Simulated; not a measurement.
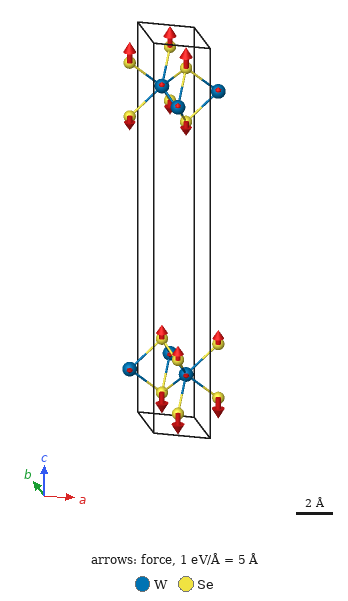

Starting geometry of a crystal of WSe2 (set up in P-3m1) with the computed forces as red arrows. The picture is a ball-and-stick view of the cell of the calculation, seen from a free direction.

Theory: DFT PBE+D3(BJ), scalar-relativistic, plane waves, PAW. (plane-wave cutoff 420 eV; k-point mesh 12 × 12 × 2; occupations gaussian; smearing width 0.02 eV; no spin polarisation; cell and atoms relaxed; force threshold 0.005 eV/Å; at most 80 steps)

> What follows when this structure is relaxed?

It isn't relaxed: the largest force vector, on Se atoms, is 0.26 eV/Å. The final displacements have little in common with the starting forces (cosine between the two patterns 0.19). The largest moves relative to the cell, 2.19 Å, are those of Se atoms. By element the largest moves are Se 2.19 Å, W 1.39 Å. The volume changes by −48.1 %, with a = b 3.318 → 3.279 Å (−1.2 %), c 24.069 → 12.793 Å (−46.8 %). The space group (tolerance 0.01 Å) goes from P-3m1 (No. 164) to P6_3/mmc (No. 194). After 33 accepted moves (38 points after the start) the energy has fallen by 69.4 meV per atom. Largest force component: 0.26 eV/Å at the start, 0.001 eV/Å at the end. The pressure goes from −0.57 to −0.01 GPa. The line search rejected the trial steps at points 1, 4, 14, 31 of the run, counted from 0. At 1 point the geometry stayed and the basis and grid were re-selected for the new cell (energy shift of 0.7 meV per atom at most each time).

Timing: a run of the PBE+D3(BJ) cell relaxation behind this (6 atoms in its input) took 8.3 min on one thread of Arm Neoverse V2. Launch command: `dft run input.yaml --threads 1 --pin off --max-ram 2560MiB --backend cpu --events-out ev --progress --plain --runs-dir out`. The host was shared with other jobs. The program was a development build.
